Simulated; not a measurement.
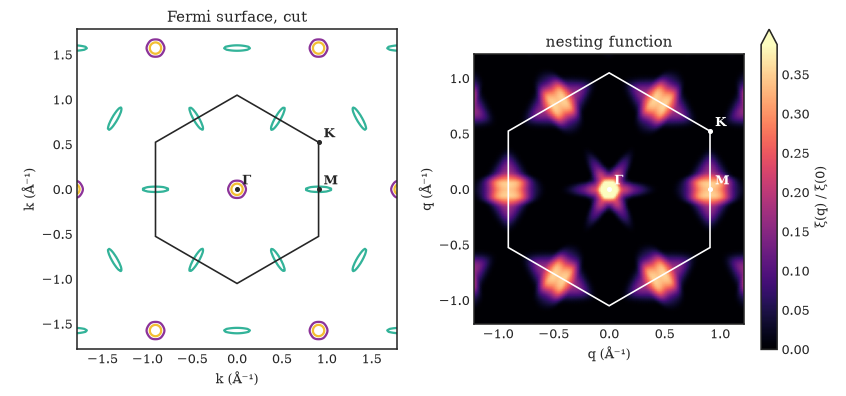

A single layer of HfTe2 (space group of the slab cell P-3m1): a cut of the Fermi surface and the nesting function ξ(q) = Σ δ(ε_k) δ(ε_k+q) over all sheets (each δ a Gaussian as wide as the level changes between mesh points, at least 0.03 eV; heights depend on it), both in the plane of the sheet.

The calculation used an electronic-structure code, DFT PBE, scalar-relativistic, plane waves, PAW; levels and slopes on a dense k mesh at the converged density. No spin polarisation. The levels come from a k mesh of 54×54×1 points. Cell and positions as given, without relaxation. The cell comes from a database of computed structures, not from a measurement.

Question: Where is the strongest nesting away from q = 0?

Answer: The highest maximum lies near M, at q = (0.04, −0.52, 0.00) in units of the primitive reciprocal vectors. It reaches 0.35 of the value at q = 0, against a mean of 0.05. A peak of ξ alone doesn't prove an instability there.

Spin-orbit coupling is left out; with Hf and Te it can split, shift or remove sheets. Band 30 ends within 0.03 eV of the Fermi level, so pockets and density of states there aren't settled. Necks and pockets thinner than about two mesh steps aren't resolved, so separate pockets may in truth be joined.

The run behind this (3 atoms in its input) took 2.3 min of wall time on one thread of Arm Neoverse V1. Launch command: `dft run input.yaml --threads 1 --pin off --max-ram 3072MiB --backend cpu --events-out ev --progress --plain --runs-dir out`. The host was shared with other jobs. The program was a development build.
